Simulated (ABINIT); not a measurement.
## HgS: phonon bands calculation (part 2 of 4)

The same run, continued: HgS (2 atoms in the cell); Kohn-Sham DFT of a periodic cell, PBEsol, JTH PAW PBE v2.0, no spin polarisation (ABINIT 10.8.3); cutoff 544.23 eV, 4×4×4 k-mesh, fermi-dirac of 0.05 eV. The structure derives from an entry of the Crystallography Open Database.

Geometry of the input (Å; fractional positions):
```
0.0000  2.9433  2.9433
2.9433  0.0000  2.9433
2.9433  2.9433  0.0000
Hg 0.0000  0.0000  0.0000
S  0.7500  0.7500  0.7500
```

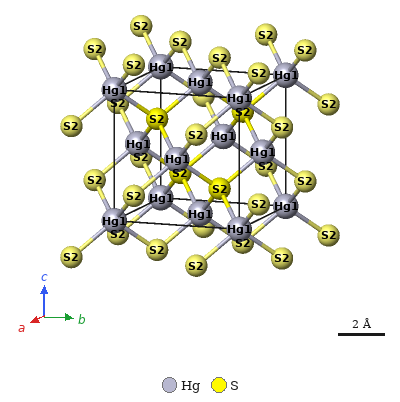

Fig. 1: The structure as given in the input (ball-and-stick view of the cell 4 times as large as that of the calculation, set on its symmetry axes, seen slightly off an axis; neighbours outside the cell are drawn fainter; atoms are numbered from 1 in the order of the input).

Log, continued
```
 ------------------------------------------------
 Atom  Sphere_radius  Integrated_density
    1        2.40020          9.94924287
    2        1.90380          3.48817949

================================================================================

 ----iterations are completed or convergence reached----

 Mean square residual over all n,k,spin=   62.944E-16; max=  99.739E-16
 reduced coordinates (array xred) for    2 atoms
       0.000000000000      0.000000000000      0.000000000000
       0.750000000000      0.750000000000      0.750000000000
 rms dE/dt=  0.0000E+00; max dE/dt=  0.0000E+00; dE/dt below (all hartree)
    1       0.000000000000      0.000000000000      0.000000000000
    2       0.000000000000      0.000000000000      0.000000000000

 cartesian coordinates (angstrom) at end:
    1      0.00000000000000     0.00000000000000     0.00000000000000
    2      4.41498754500000     4.41498754500000     4.41498754500000

 cartesian forces (hartree/bohr) at end:
    1     -0.00000000000000    -0.00000000000000    -0.00000000000000
    2     -0.00000000000000    -0.00000000000000    -0.00000000000000
 frms,max,avg= 0.0000000E+00 0.0000000E+00   0.000E+00  0.000E+00  0.000E+00 h/b

 cartesian forces (eV/Angstrom) at end:
    1     -0.00000000000000    -0.00000000000000    -0.00000000000000
    2     -0.00000000000000    -0.00000000000000    -0.00000000000000
 frms,max,avg= 0.0000000E+00 0.0000000E+00   0.000E+00  0.000E+00  0.000E+00 e/A
 length scales=  1.889726125908  1.889726125908  1.889726125908 bohr
              =  1.000000000000  1.000000000000  1.000000000000 angstroms
 Fermi (or HOMO) energy (hartree) =   0.12132   Average Vxc (hartree)=  -0.33956
 Eigenvalues (hartree) for nkpt=  10  k points:
 kpt#   1, nband= 17, wtk=  0.09375, kpt= -0.1250 -0.2500  0.0000 (reduced coord)
  -0.36454   -0.14626   -0.14191   -0.14135   -0.11691   -0.11366    0.01465    0.08171
   0.08293    0.17465    0.28639    0.35358    0.36147    0.45317    0.52075    0.54497
   0.60919
      occupation numbers for kpt#   1
   2.00000    2.00000    2.00000    2.00000    2.00000    2.00000    2.00000    2.00000
   2.00000    0.00000    0.00000    0.00000    0.00000    0.00000    0.00000    0.00000
   0.00000
 prteigrs : prtvol=0 or 1, do not print more k-points.

--- !EnergyTerms
iteration_state     : {dtset: 1, }
comment             : Components of total free energy in Hartree
kinetic             :  1.50089638123902E+01
hartree             :  1.16976479193594E+01
xc                  : -6.83095868052976E+00
Ewald energy        : -4.22842828769881E+01
psp_core            :  2.40635289150518E+00
local_psp           : -3.45101463543734E+01
PAW spherical_terms :  1.94114888719579E+00
internal            : -5.25712744014407E+01
'-kT*entropy'       : -5.09159277700144E-07
total_energy        : -5.25712749106000E+01
total_energy_eV     : -1.43053726703599E+03
...

--- !EnergyTermsDC
iteration_state     : {dtset: 1, }
comment             : '"Double-counting" decomposition of free energy'
band_energy         : -1.84763275941585E+00
Ewald energy        : -4.22842828769881E+01
psp_core            :  2.40635289150518E+00
xc_dc               : -1.08772047520602E+01
PAW spherical_terms :  3.14905283097864E-02
internal            : -5.25712769686492E+01
'-kT*entropy'       : -5.09159277700144E-07
total_energy_dc     : -5.25712774778085E+01
total_energy_dc_eV  : -1.43053733689329E+03
...

--- !EnergyTermsWithPAWCore
iteration_state     : {dtset: 1, }
comment             : 'Components of total free energy, including PAW core contributions'
Total energy        : -2.00160056835053E+04
Total energy DC     : -2.00160056860725E+04
Total energy (eV)   : -5.44663261755613E+05
Total energy DC (eV): -5.44663261825470E+05
...

 Cartesian components of stress tensor (hartree/bohr^3)
  sigma(1 1)=  2.04432570E-06  sigma(3 2)=  0.00000000E+00
  sigma(2 2)=  2.04432570E-06  sigma(3 1)=  0.00000000E+00
  sigma(3 3)=  2.04432570E-06  sigma(2 1)=  0.00000000E+00

-Cartesian components of stress tensor (GPa)         [Pressure= -6.0146E-02 GPa]
- sigma(1 1)=  6.01461387E-02  sigma(3 2)=  0.00000000E+00
- sigma(2 2)=  6.01461387E-02  sigma(3 1)=  0.00000000E+00
- sigma(3 3)=  6.01461387E-02  sigma(2 1)=  0.00000000E+00

================================================================================
== DATASET  2 ==================================================================

--- !DatasetInfo
iteration_state: {dtset: 2, }
dimensions: {natom: 2, nkpt: 128, mband: 17, nsppol: 1, nspinor: 1, nspden: 1, mpw: 1479, }
cutoff_energies: {ecut:  20.0, pawecutdg:  40.0, }
electrons: {nelect:   1.80000000E+01, charge:   0.00000000E+00, occopt:   3.00000000E+00, tsmear:   1.83747000E-03, }
meta: {optdriver: 1, rfphon: 1, }
...

 mkfilename : getwfk/=0, take file _WFK from output of DATASET   1.

 Real(R)+Recip(G) space primitive vectors, cartesian coordinates (Bohr,Bohr^-1):
 R(1)=  0.0000000  5.5620782  5.5620782  G(1)= -0.0898945  0.0898945  0.0898945
 R(2)=  5.5620782  0.0000000  5.5620782  G(2)=  0.0898945 -0.0898945  0.0898945
 R(3)=  5.5620782  5.5620782  0.0000000  G(3)=  0.0898945  0.0898945 -0.0898945
 Unit cell volume ucvol=  3.4414485E+02 bohr^3
 Angles (23,13,12)=  6.00000000E+01  6.00000000E+01  6.00000000E+01 degrees
 setup1 : take into account q-point for computing boxcut.

 Coarse grid specifications (used for wave-functions):

 getcut: wavevector=  0.0000  0.0000  0.0000  ngfft=  32  32  32
         ecut(hartree)=     20.000   => boxcut(ratio)=   2.02077

 Fine grid specifications (used for densities):

 getcut: wavevector=  0.0000  0.0000  0.0000  ngfft=  48  48  48
         ecut(hartree)=     40.000   => boxcut(ratio)=   2.14335
--------------------------------------------------------------------------------

 ==>  initialize data related to q vector <==

 The list of irreducible perturbations for this q vector is:
    1)    idir= 1    ipert=   1
    2)    idir= 1    ipert=   2

================================================================================

 The perturbation idir=   2  ipert=   1 is
 symmetric of a previously calculated perturbation.
 So, its SCF calculation is not needed.

 The perturbation idir=   3  ipert=   1 is
 symmetric of a previously calculated perturbation.
 So, its SCF calculation is not needed.

 The perturbation idir=   2  ipert=   2 is
 symmetric of a previously calculated perturbation.
 So, its SCF calculation is not needed.

 The perturbation idir=   3  ipert=   2 is
 symmetric of a previously calculated perturbation.
 So, its SCF calculation is not needed.

--------------------------------------------------------------------------------
 Perturbation wavevector (in red.coord.)   0.000000  0.000000  0.000000
 Perturbation : displacement of atom   1   along direction   1
 Found     2 symmetries that leave the perturbation invariant.
 symkpt : the number of k-points, thanks to the symmetries,
 is reduced to    72 .

--------------------------------------------------------------------------------

--------------------------------------------------------------------------------

 dfpt_looppert : total number of electrons, from k and k+q
  fully or partially occupied states are    1.800000E+01 and    1.800000E+01.
 Initialisation of the first-order wave-functions :
  ireadwf=   0

--- !BeginCycle
iteration_state: {dtset: 2, }
solver: {iscf: 7, nstep: 80, nline: 4, wfoptalg: 10, }
tolerances: {tolvrs: 1.00E-09, }
...

     iter   2DEtotal(Ha)        deltaE(Ha) residm    vres2
-ETOT  1   630.04014595712     -1.099E+03 4.115E+00 4.014E+06
 ETOT  2   64.655695906238     -5.654E+02 9.203E-01 3.981E+05
 ETOT  3   2.5217282291238     -6.213E+01 3.494E-01 4.255E+03
 ETOT  4   2.0523202119774     -4.694E-01 3.340E-02 6.865E+02
 ETOT  5   1.9628380822700     -8.948E-02 5.365E-03 2.838E+01
 ETOT  6   1.9593257649884     -3.512E-03 5.550E-04 5.174E+00
 ETOT  7   1.9586869748358     -6.388E-04 1.831E-04 5.722E-01
 ETOT  8   1.9585818678400     -1.051E-04 2.200E-05 7.971E-03
 ETOT  9   1.9585790918576     -2.776E-06 5.965E-06 1.779E-03
 ETOT 10   1.9585786628225     -4.290E-07 8.707E-07 2.928E-04
 ETOT 11   1.9585785872249     -7.560E-08 2.364E-07 2.192E-05
 ETOT 12   1.9585785837729     -3.452E-09 4.042E-08 1.847E-06
 ETOT 13   1.9585785832086     -5.643E-10 1.103E-08 1.519E-07
 ETOT 14   1.9585785831531     -5.548E-11 1.955E-09 1.619E-08
 ETOT 15   1.9585785831422     -1.091E-11 5.256E-10 1.816E-09
 ETOT 16   1.9585785831383     -3.865E-12 9.576E-11 1.019E-10

 At SCF step   16       vres2   =  1.02E-10 < tolvrs=  1.00E-09 =>converged.
================================================================================

 ----iterations are completed or convergence reached----

 Mean square residual over all n,k,spin=   30.121E-14; max=  95.763E-12

 2DEtotal=    0.1958578583E+01 Ha. Also 2DEtotal=    0.532956383189E+02 eV
    (2DErelax=   -1.7268217396E+03 Ha. 2DEnonrelax=    1.7287803182E+03 Ha)
    (  non-var. 2DEtotal :    1.9585798384E+00 Ha)

--------------------------------------------------------------------------------
 Perturbation wavevector (in red.coord.)   0.000000  0.000000  0.000000
 Perturbation : displacement of atom   2   along direction   1
 Found     2 symmetries that leave the perturbation invariant.
 symkpt : the number of k-points, thanks to the symmetries,
 is reduced to    72 .

--------------------------------------------------------------------------------

--------------------------------------------------------------------------------

 dfpt_looppert : total number of electrons, from k and k+q
  fully or partially occupied states are    1.800000E+01 and    1.800000E+01.
 Initialisation of the first-order wave-functions :
  ireadwf=   0

--- !BeginCycle
iteration_state: {dtset: 2, }
solver: {iscf: 7, nstep: 80, nline: 4, wfoptalg: 10, }
tolerances: {tolvrs: 1.00E-09, }
...

     iter   2DEtotal(Ha)        deltaE(Ha) residm    vres2
-ETOT  1   128.28712204141     -1.554E+02 2.249E+00 6.985E+05
 ETOT  2   7.3185922208967     -1.210E+02 2.087E-01 3.256E+04
 ETOT  3   3.4113014528326     -3.907E+00 2.589E-02 2.468E+03
 ETOT  4   3.1279619868627     -2.833E-01 6.172E-03 1.102E+02
 ETOT  5   3.1194660792627     -8.496E-03 2.246E-03 4.691E+00
 ETOT  6   3.1184867086885     -9.794E-04 5.050E-05 5.316E-01
 ETOT  7   3.1183815417580     -1.052E-04 1.253E-05 2.949E-02
 ETOT  8   3.1183736124745     -7.929E-06 2.166E-06 1.643E-03
 ETOT  9   3.1183728345459     -7.779E-07 4.216E-07 1.325E-04
 ETOT 10   3.1183727766091     -5.794E-08 8.524E-08 4.998E-05
 ETOT 11   3.1183727587720     -1.784E-08 1.894E-08 3.965E-06
 ETOT 12   3.1183727570426     -1.729E-09 4.355E-09 1.050E-07
 ETOT 13   3.1183727569361     -1.065E-10 9.066E-10 7.494E-09
 ETOT 14   3.1183727569223     -1.376E-11 2.143E-10 7.032E-10

 At SCF step   14       vres2   =  7.03E-10 < tolvrs=  1.00E-09 =>converged.
================================================================================

 ----iterations are completed or convergence reached----

 Mean square residual over all n,k,spin=   15.605E-13; max=  21.434E-11

 2DEtotal=    0.3118372757E+01 Ha. Also 2DEtotal=    0.848552455476E+02 eV
    (2DErelax=   -2.8059205701E+02 Ha. 2DEnonrelax=    2.8371042976E+02 Ha)
    (  non-var. 2DEtotal :    3.1183700559E+00 Ha)

================================================================================

 ---- first-order wavefunction calculations are completed ----

 ==> Compute Derivative Database <==

  Dynamical matrix, in cartesian coordinates,
   if specified in the inputs, asr has been imposed
     j1       j2             matrix element
  dir pert dir pert     real part    imaginary part

   1    1   1    1         0.0310061508         0.0000000000
   1    1   1    2        -0.0310061508        -0.0000000000

   2    1   2    1         0.0310061508        -0.0000000000
   2    1   2    2        -0.0310061508         0.0000000000

   3    1   3    1         0.0310061508         0.0000000000
   3    1   3    2        -0.0310061508        -0.0000000000

   1    2   1    1        -0.0310060955         0.0000000000
   1    2   1    2         0.0310060955        -0.0000000000

   2    2   2    1        -0.0310060955        -0.0000000000
   2    2   2    2         0.0310060955         0.0000000000

   3    2   3    1        -0.0310060955         0.0000000000
   3    2   3    2         0.0310060955        -0.0000000000

  Phonon wavevector (reduced coordinates) :  0.00000  0.00000  0.00000
 Phonon energies in Hartree :
   0.000000E+00  0.000000E+00  0.000000E+00  7.843748E-04  7.843748E-04
   7.843748E-04
 Phonon frequencies in cm-1    :
   0.000000E+00  0.000000E+00  0.000000E+00  1.721504E+02  1.721504E+02
   1.721504E+02

================================================================================
== DATASET  3 ==================================================================

--- !DatasetInfo
iteration_state: {dtset: 3, }
dimensions: {natom: 2, nkpt: 256, mband: 17, nsppol: 1, nspinor: 1, nspden: 1, mpw: 1479, }
cutoff_energies: {ecut:  20.0, pawecutdg:  40.0, }
electrons: {nelect:   1.80000000E+01, charge:   0.00000000E+00, occopt:   3.00000000E+00, tsmear:   1.83747000E-03, }
meta: {optdriver: 1, rfphon: 1, }
...

 mkfilename : getwfk/=0, take file _WFK from output of DATASET   1.

 Real(R)+Recip(G) space primitive vectors, cartesian coordinates (Bohr,Bohr^-1):
 R(1)=  0.0000000  5.5620782  5.5620782  G(1)= -0.0898945  0.0898945  0.0898945
 R(2)=  5.5620782  0.0000000  5.5620782  G(2)=  0.0898945 -0.0898945  0.0898945
 R(3)=  5.5620782  5.5620782  0.0000000  G(3)=  0.0898945  0.0898945 -0.0898945
 Unit cell volume ucvol=  3.4414485E+02 bohr^3
 Angles (23,13,12)=  6.00000000E+01  6.00000000E+01  6.00000000E+01 degrees
 setup1 : take into account q-point for computing boxcut.

 Coarse grid specifications (used for wave-functions):

 getcut: wavevector=  0.5000  0.0000  0.0000  ngfft=  36  36  36
         ecut(hartree)=     20.000   => boxcut(ratio)=   2.21067

 getcut : COMMENT -
  Note that boxcut > 2.2 ; recall that boxcut=Gcut(box)/Gcut(sphere) = 2
  is sufficient for exact treatment of convolution.
  Such a large boxcut is a waste : you could raise ecut
  e.g. ecut=   24.435369 Hartrees makes boxcut=2

 Fine grid specifications (used for densities):

 getcut: wavevector=  0.5000  0.0000  0.0000  ngfft=  48  48  48
         ecut(hartree)=     40.000   => boxcut(ratio)=   2.09894
--------------------------------------------------------------------------------

 ==>  initialize data related to q vector <==

 The list of irreducible perturbations for this q vector is:
    1)    idir= 1    ipert=   1
    2)    idir= 2    ipert=   1
    3)    idir= 1    ipert=   2
    4)    idir= 2    ipert=   2

================================================================================

 The perturbation idir=   3  ipert=   1 is
 symmetric of a previously calculated perturbation.
 So, its SCF calculation is not needed.

 The perturbation idir=   3  ipert=   2 is
 symmetric of a previously calculated perturbation.
 So, its SCF calculation is not needed.

--------------------------------------------------------------------------------
 Perturbation wavevector (in red.coord.)   0.500000  0.000000  0.000000
 Perturbation : displacement of atom   1   along direction   1
 Found     2 symmetries that leave the perturbation invariant.
 symkpt : the number of k-points, thanks to the symmetries,
 is reduced to   144 .

--------------------------------------------------------------------------------

--------------------------------------------------------------------------------

 dfpt_looppert : total number of electrons, from k and k+q
  fully or partially occupied states are    1.800000E+01 and    1.800000E+01.
 Initialisation of the first-order wave-functions :
  ireadwf=   0

--- !BeginCycle
iteration_state: {dtset: 3, }
solver: {iscf: 7, nstep: 80, nline: 4, wfoptalg: 10, }
tolerances: {tolvrs: 1.00E-09, }
...
```

Run time: the ABINIT run behind this took 11 min on 4 MPI ranks of Intel Xeon Platinum 8488C (Sapphire Rapids). The host was shared with other jobs, which can slow a run.
